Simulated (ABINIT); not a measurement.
# Run report: ZrTi, optical-spectrum calculation (part 2 of 2)

The same run, continued: ZrTi (P4/mmm, 2 atoms in the cell); Kohn-Sham DFT of a periodic cell, PBEsol, PseudoDojo NC SR PBEsol v0.4.1 standard, no spin polarisation (ABINIT 10.8.3); cutoff 1034.03 eV, 2×2×2 k-mesh, fermi-dirac of 0.136 eV. The structure derives from a Materials Project entry. Some settings of this run were made unusual or wrong on purpose.

Geometry of the input (Å; fractional positions):
```
3.1119  0.0000  0.0000
0.0000  3.1119  0.0000
0.0000  0.0000  4.1978
Zr 0.5000  0.5000  0.5000
Ti 0.0000  0.0000  0.0000
```

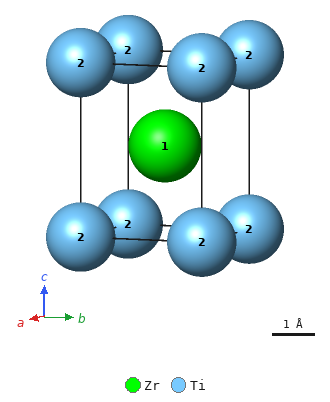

Fig. 1: The input geometry (spheres-only view of the cell of the calculation, seen slightly off an axis; atoms are numbered from 1 in the order of the input).

Log, continued
```
--- !ResultsGS
iteration_state: {dtset: 1, }
comment   : Summary of ground state results
lattice_vectors:
- [  5.8807049,   0.0000000,   0.0000000, ]
- [  0.0000000,   5.8807049,   0.0000000, ]
- [  0.0000000,   0.0000000,   7.9326262, ]
lattice_lengths: [   5.88070,    5.88070,    7.93263, ]
lattice_angles: [ 90.000,  90.000,  90.000, ] # degrees, (23, 13, 12)
lattice_volume:   2.7433155E+02
convergence: {deltae: -5.784E-11, res2:  8.562E-13, residm:  1.951E-05, diffor: null, }
etotal    :  -1.09914466E+02
entropy   :   0.00000000E+00
fermie    :   3.83355236E-01
cartesian_stress_tensor: # hartree/bohr^3
- [  6.30145313E-04,   0.00000000E+00,   0.00000000E+00, ]
- [  0.00000000E+00,   6.30145313E-04,   0.00000000E+00, ]
- [  0.00000000E+00,   0.00000000E+00,  -1.53058694E-04, ]
pressure_GPa:  -1.0859E+01
xred      :
- [  5.0000E-01,   5.0000E-01,   5.0000E-01, Zr]
- [  0.0000E+00,   0.0000E+00,   0.0000E+00, Ti]
cartesian_forces: # hartree/bohr
- [ -0.00000000E+00,  -0.00000000E+00,  -0.00000000E+00, ]
- [ -0.00000000E+00,  -0.00000000E+00,  -0.00000000E+00, ]
force_length_stats: {min:   0.00000000E+00, max:   0.00000000E+00, mean:   0.00000000E+00, }
...

 Integrated electronic density in atomic spheres:
 ------------------------------------------------
 Atom  Sphere_radius  Integrated_density
    1        2.00000          8.44012999
    2        2.00000          9.51285349
================================================================================

 ----iterations are completed or convergence reached----

 Mean square residual over all n,k,spin=   40.662E-08; max=  19.505E-06
 reduced coordinates (array xred) for    2 atoms
       0.500000000000      0.500000000000      0.500000000000
       0.000000000000      0.000000000000      0.000000000000
 rms dE/dt=  0.0000E+00; max dE/dt=  0.0000E+00; dE/dt below (all hartree)
    1       0.000000000000      0.000000000000      0.000000000000
    2       0.000000000000      0.000000000000      0.000000000000

 cartesian coordinates (angstrom) at end:
    1      1.55596750000000     1.55596750000000     2.09888250000000
    2      0.00000000000000     0.00000000000000     0.00000000000000

 cartesian forces (hartree/bohr) at end:
    1     -0.00000000000000    -0.00000000000000    -0.00000000000000
    2     -0.00000000000000    -0.00000000000000    -0.00000000000000
 frms,max,avg= 0.0000000E+00 0.0000000E+00   0.000E+00  0.000E+00  0.000E+00 h/b

 cartesian forces (eV/Angstrom) at end:
    1     -0.00000000000000    -0.00000000000000    -0.00000000000000
    2     -0.00000000000000    -0.00000000000000    -0.00000000000000
 frms,max,avg= 0.0000000E+00 0.0000000E+00   0.000E+00  0.000E+00  0.000E+00 e/A
 length scales=  1.000000000000  1.000000000000  1.000000000000 bohr
              =  0.529177210544  0.529177210544  0.529177210544 angstroms
 Fermi (or HOMO) energy (hartree) =   0.38336   Average Vxc (hartree)=  -0.42431
 Eigenvalues (hartree) for nkpt=   6  k points:
 kpt#   1, nband= 16, wtk=  0.12500, kpt=  0.0000  0.0000  0.0000 (reduced coord)
  -1.69885   -1.39106   -0.83144   -0.82698   -0.82698   -0.58631   -0.57296   -0.57296
   0.16346    0.27478    0.30490    0.40601    0.40601    0.42305    0.45871    0.48810
      occupation numbers for kpt#   1
   2.00000    2.00000    2.00000    2.00000    2.00000    2.00000    2.00000    2.00000
   2.00000    2.00000    2.00000    0.02129    0.02129    0.00071    0.00000    0.00000
 prteigrs : prtvol=0 or 1, do not print more k-points.

--- !EnergyTerms
iteration_state     : {dtset: 1, }
comment             : Components of total free energy in Hartree
kinetic             :  3.80016233138421E+01
hartree             :  1.94536496541292E+01
xc                  : -1.85970515674842E+01
Ewald energy        : -8.06447173008378E+01
psp_core            :  2.94446985060096E+00
local_psp           : -7.66794653884633E+01
non_local_psp       :  5.61357351690724E+00
internal            : -1.09907917921306E+02
'-kT*entropy'       : -6.54840430282041E-03
total_energy        : -1.09914466325609E+02
total_energy_eV     : -2.99092499720701E+03
band_energy         : -1.21322258190358E+01
...

 Cartesian components of stress tensor (hartree/bohr^3)
  sigma(1 1)=  6.30145313E-04  sigma(3 2)=  0.00000000E+00
  sigma(2 2)=  6.30145313E-04  sigma(3 1)=  0.00000000E+00
  sigma(3 3)= -1.53058694E-04  sigma(2 1)=  0.00000000E+00

-Cartesian components of stress tensor (GPa)         [Pressure= -1.0859E+01 GPa]
- sigma(1 1)=  1.85395152E+01  sigma(3 2)=  0.00000000E+00
- sigma(2 2)=  1.85395152E+01  sigma(3 1)=  0.00000000E+00
- sigma(3 3)= -4.50314224E+00  sigma(2 1)=  0.00000000E+00

================================================================================
== DATASET  2 ==================================================================

--- !DatasetInfo
iteration_state: {dtset: 2, }
dimensions: {natom: 2, nkpt: 6, mband: 24, nsppol: 1, nspinor: 1, nspden: 1, mpw: 3096, }
cutoff_energies: {ecut:  38.0, pawecutdg:  -1.0, }
electrons: {nelect:   2.40000000E+01, charge:   0.00000000E+00, occopt:   3.00000000E+00, tsmear:   4.99791000E-03, }
meta: {optdriver: 0, ionmov: 0, optcell: 0, iscf: -3, paral_kgb: 0, }
...

 mkfilename : getden/=0, take file _DEN from output of DATASET   1.

 Real(R)+Recip(G) space primitive vectors, cartesian coordinates (Bohr,Bohr^-1):
 R(1)=  5.8807049  0.0000000  0.0000000  G(1)=  0.1700476  0.0000000  0.0000000
 R(2)=  0.0000000  5.8807049  0.0000000  G(2)=  0.0000000  0.1700476  0.0000000
 R(3)=  0.0000000  0.0000000  7.9326262  G(3)=  0.0000000  0.0000000  0.1260617
 Unit cell volume ucvol=  2.7433155E+02 bohr^3
 Angles (23,13,12)=  9.00000000E+01  9.00000000E+01  9.00000000E+01 degrees

 getcut: wavevector=  0.0000  0.0000  0.0000  ngfft=  36  36  48
         ecut(hartree)=     38.000   => boxcut(ratio)=   2.18056
--------------------------------------------------------------------------------

================================================================================

--- !BeginCycle
iteration_state: {dtset: 2, }
solver: {iscf: -3, nstep: 120, nline: 4, wfoptalg: 0, }
tolerances: {tolwfr: 1.00E-12, }
...

     iter   Etot(hartree)      deltaE(h)  residm     vres2
 Non-SCF case, kpt    1 (  0.00000  0.00000  0.00000), residuals and eigenvalues=
  2.49E-13  5.75E-13  1.62E-13  9.55E-13  5.01E-13  3.01E-13  5.67E-13  5.70E-13
  8.35E-13  2.22E-13  3.88E-13  6.91E-13  5.81E-13  8.39E-13  5.06E-13  2.97E-13
  2.75E-13  3.78E-13  7.34E-13  4.12E-13  7.26E-13  5.63E-13  8.12E-10  4.70E-13
 -1.6988E+00 -1.3911E+00 -8.3144E-01 -8.2698E-01 -8.2698E-01 -5.8631E-01
 -5.7296E-01 -5.7296E-01  1.6346E-01  2.7478E-01  3.0490E-01  4.0601E-01
  4.0601E-01  4.2305E-01  4.5871E-01  4.8809E-01  5.0290E-01  5.6187E-01
  5.6187E-01  5.6714E-01  7.4717E-01  7.4717E-01  8.2544E-01  8.3978E-01
 prteigrs : prtvol=0 or 1, do not print more k-points.

--- !ResultsGS
iteration_state: {dtset: 2, }
comment   : Summary of ground state results
lattice_vectors:
- [  5.8807049,   0.0000000,   0.0000000, ]
- [  0.0000000,   5.8807049,   0.0000000, ]
- [  0.0000000,   0.0000000,   7.9326262, ]
lattice_lengths: [   5.88070,    5.88070,    7.93263, ]
lattice_angles: [ 90.000,  90.000,  90.000, ] # degrees, (23, 13, 12)
lattice_volume:   2.7433155E+02
convergence: {deltae:  0.000E+00, res2:  0.000E+00, residm:  9.940E-13, diffor:  0.000E+00, }
etotal    :  -1.09914466E+02
entropy   :   0.00000000E+00
fermie    :   3.83355237E-01
cartesian_stress_tensor: null
pressure_GPa: null
xred      :
- [  5.0000E-01,   5.0000E-01,   5.0000E-01, Zr]
- [  0.0000E+00,   0.0000E+00,   0.0000E+00, Ti]
cartesian_forces: null
force_length_stats: {min: null, max: null, mean: null, }
...

 Integrated electronic density in atomic spheres:
 ------------------------------------------------
 Atom  Sphere_radius  Integrated_density
    1        2.00000          8.44013005
    2        2.00000          9.51285334
================================================================================

 ----iterations are completed or convergence reached----

 Mean square residual over all n,k,spin=   49.586E-14; max=  99.401E-14
 reduced coordinates (array xred) for    2 atoms
       0.500000000000      0.500000000000      0.500000000000
       0.000000000000      0.000000000000      0.000000000000

 cartesian coordinates (angstrom) at end:
    1      1.55596750000000     1.55596750000000     2.09888250000000
    2      0.00000000000000     0.00000000000000     0.00000000000000
 length scales=  1.000000000000  1.000000000000  1.000000000000 bohr
              =  0.529177210544  0.529177210544  0.529177210544 angstroms
 Eigenvalues (hartree) for nkpt=   6  k points:
 kpt#   1, nband= 24, wtk=  0.12500, kpt=  0.0000  0.0000  0.0000 (reduced coord)
  -1.69885   -1.39106   -0.83144   -0.82698   -0.82698   -0.58631   -0.57296   -0.57296
   0.16346    0.27478    0.30490    0.40601    0.40601    0.42305    0.45871    0.48809
   0.50290    0.56187    0.56187    0.56714    0.74717    0.74717    0.82544    0.83978
      occupation numbers for kpt#   1
   2.00000    2.00000    2.00000    2.00000    2.00000    2.00000    2.00000    2.00000
   2.00000    2.00000    2.00000    0.02129    0.02129    0.00071    0.00000    0.00000
   0.00000    0.00000    0.00000    0.00000    0.00000    0.00000    0.00000    0.00000
 prteigrs : prtvol=0 or 1, do not print more k-points.

--- !EnergyTerms
iteration_state     : {dtset: 2, }
comment             : Components of total free energy in Hartree
kinetic             :  3.80016226763685E+01
hartree             :  1.94536496541292E+01
xc                  : -1.85970515674842E+01
Ewald energy        : -8.06447173008378E+01
psp_core            :  2.94446985060096E+00
local_psp           : -7.66794653884633E+01
non_local_psp       :  5.61357367441359E+00
internal            : -1.09907918401273E+02
'-kT*entropy'       : -6.54841367488590E-03
total_energy        : -1.09914466814948E+02
...

--- !EnergyTermsDC
iteration_state     : {dtset: 2, }
comment             : '"Double-counting" decomposition of free energy'
band_energy         : -1.21322257289376E+01
Ewald energy        : -8.06447173008378E+01
psp_core            :  2.94446985060096E+00
xc_dc               : -2.00754447340089E+01
internal            : -1.09907917913183E+02
'-kT*entropy'       : -6.54841367488590E-03
total_energy_dc     : -1.09914466326858E+02
...

================================================================================
== DATASET  3 ==================================================================

--- !DatasetInfo
iteration_state: {dtset: 3, }
dimensions: {natom: 2, nkpt: 6, mband: 20, nsppol: 1, nspinor: 1, nspden: 1, mpw: 3096, }
cutoff_energies: {ecut:  38.0, pawecutdg:  -1.0, }
electrons: {nelect:   2.40000000E+01, charge:   0.00000000E+00, occopt:   3.00000000E+00, tsmear:   4.99791000E-03, }
meta: {optdriver: 8, wfk_task: 7, }
...

 mkfilename : getwfk/=0, take file _WFK from output of DATASET   2.

--------------------------------------------------------------------------------

 Computation of velocity matrix elements (DDK)

 Parameters extracted from the Abinit header:
    ecut:     38.0
    nkpt:    8
    mband:   24
    nsppol:  1
    nspinor: 1
    useylm:  0
    inclvkb: 2
    bmin: 1, bmax: 24
    Computing diagonal and off-diagonal matrix elements
    Between band index bmin: 1, bmax: 24

== END DATASET(S) ==============================================================
================================================================================

 -outvars: echo values of variables after computation  --------
            acell      1.0000000000E+00  1.0000000000E+00  1.0000000000E+00 Bohr
           etotal1    -1.0991446633E+02
           etotal2    -1.0991446633E+02
           etotal3     0.0000000000E+00
            fcart1    -0.0000000000E+00 -0.0000000000E+00 -0.0000000000E+00
                      -0.0000000000E+00 -0.0000000000E+00 -0.0000000000E+00
            fcart3     0.0000000000E+00  0.0000000000E+00  0.0000000000E+00
                       0.0000000000E+00  0.0000000000E+00  0.0000000000E+00
            rprim      5.8807048716E+00  0.0000000000E+00  0.0000000000E+00
                       0.0000000000E+00  5.8807048716E+00  0.0000000000E+00
                       0.0000000000E+00  0.0000000000E+00  7.9326261909E+00
           strten1     6.3014531252E-04  6.3014531252E-04 -1.5305869383E-04
                       0.0000000000E+00  0.0000000000E+00  0.0000000000E+00
           strten3     0.0000000000E+00  0.0000000000E+00  0.0000000000E+00
                       0.0000000000E+00  0.0000000000E+00  0.0000000000E+00
           xangst      1.5559675000E+00  1.5559675000E+00  2.0988825000E+00
                       0.0000000000E+00  0.0000000000E+00  0.0000000000E+00
             xred      5.0000000000E-01  5.0000000000E-01  5.0000000000E-01
                       0.0000000000E+00  0.0000000000E+00  0.0000000000E+00
 Calculation completed.
```

Outcome

```json
{"quantity": "outcome", "value": "converged"}
{"quantity": "space group (tolerance 0.01 Å)", "value": "P4/mmm (123)"}
{"quantity": "electrons treated", "value": "24"}
{"quantity": "free energy", "value": "−2990.9250 eV"}
{"quantity": "Fermi energy of the self-consistent step", "value": "10.432 eV"}
{"quantity": "gap on the k-point mesh", "value": "none (metallic)"}
{"quantity": "pressure", "value": "−10.86 GPa"}
{"quantity": "largest force (length of the vector)", "value": "under 0.001 eV/Å"}
{"quantity": "hardware", "value": "1 thread of Arm Neoverse V2, 24 GiB of memory available, shared host"}
{"quantity": "wall time", "value": "23 s"}
{"quantity": "peak memory", "value": "0.08 GiB"}
```

Some settings of this run were drawn to be unusual or wrong (ngkpt set to [2, 2, 2] (from [16, 16, 10]); shiftk set to [0.0, 0.0, 0.0] (from [0.5, 0.5, 0.5])). It converged; results that depend on the unusual settings are not reference values. Points of doubt noted for this run: no intraband term.
